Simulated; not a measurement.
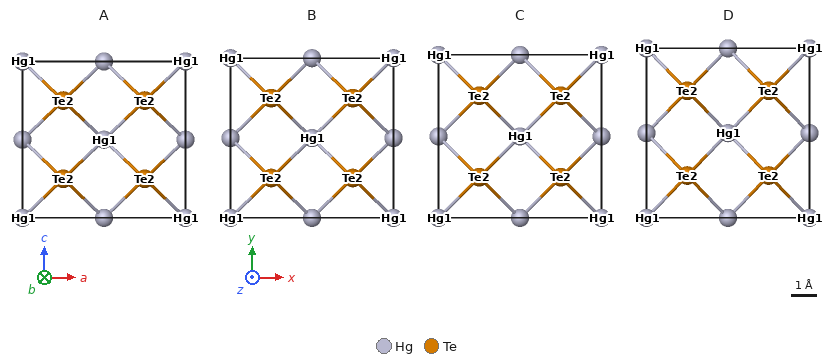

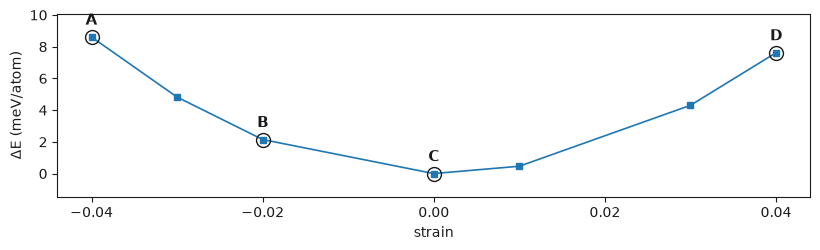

Crystalline HgTe (F-43m): the cell is strained along y alone, with the atoms kept at their fractional coordinates. x, y and z are the Cartesian axes of the input. The lettered frames are marked on the plot. The picture is a ball-and-stick view of the conventional cell (4 times the calculation's cell), seen along the b axis. Lengths and directions refer to the drawn axes.

Method: DFT PBE, scalar-relativistic, plane waves, PAW. (plane-wave cutoff 420 eV; k-point mesh 16 × 16 × 16; occupations gaussian; smearing width 0.15 eV; no spin polarisation). Energies (free energies at the smearing named) are counted from the relaxed crystal.

Q: Describe the profile.

A: The lowest computed point lies at the strain 0.00 (0.0 meV/atom). The end points stand at 8.6 meV/atom (−0.04) and 7.6 meV/atom (0.04). The curvature at zero strain, (1/V) d²E/dε², is about 44 GPa; it is C₂₂ with clamped ions. The distortion takes the space group from F-43m to I-4m2. At the strain −0.04 the cell of the drawing goes c 6.650 → 6.384 Å.

Cost: 7 of the runs behind this (PBE single point; inputs of 2 atoms) took 23 to 39 s of wall time each (median 35 s), on one thread of Arm Neoverse V2. Launch command: `dft run input.yaml --threads 1 --pin off --max-ram 2560MiB --backend cpu --events-out ev --progress --plain --runs-dir out`. The hosts were shared with other jobs. The program was a development build.
